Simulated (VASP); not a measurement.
```
I Cd
1.0
     4.18664    0.00000    0.00000
    -2.09332    3.62574    0.00000
     0.00000    0.00000    6.76630
I Cd
2 1
Direct
  0.66667 0.33333 0.75080
  0.33333 0.66667 0.24920
  0.00000 0.00000 0.00000
```

Space group P-3m1; not relaxed (largest force 0.4 eV/Å); computed pressure about 2 GPa in this cell.

These are results of Kohn-Sham DFT of a periodic cell, PBE with D4, spin-orbit coupling, VASP PAW PBE potentials, minimal in VASP, not measurements.

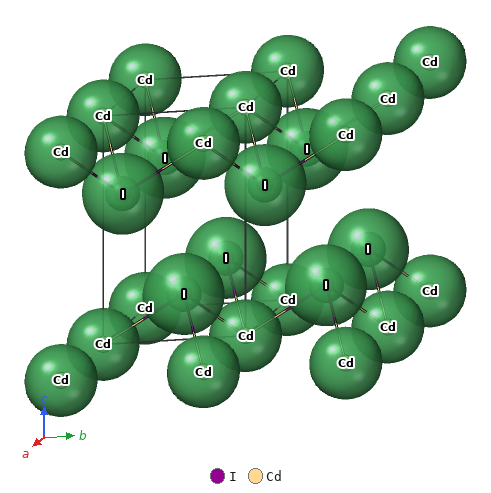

CdI$_{2}$. Isosurface of the valence electron density at 0.4 e/Å³ (green), seen slightly off an axis. Sticks mark near contacts.

**How is the density connected at this value?**

At this value the density breaks into separate islands; it holds about 65 % of the electrons treated as valence. It bridges none of the near contacts. It is pinched off along the shortest Cd–I (2.95 Å) contacts. On the grid the lowest density along these lines, outside the cores, is 0.25 e/Å³ (Cd–I, 2.95 Å).

**Metal or insulator at this level of theory?**

It is gapped, with a Kohn–Sham gap of 2.1 eV at the computed k-points (the band edges may lie off the mesh, which would make the gap smaller).

Timing: the VASP run behind this (3 atoms in its input) needed 2.5 min (wall time) on one MPI rank of Intel Xeon Platinum 8375C (Ice Lake). The command was `mpirun -np 1 vasp_ncl > vasp.out`. The host was shared, so the time is rough.
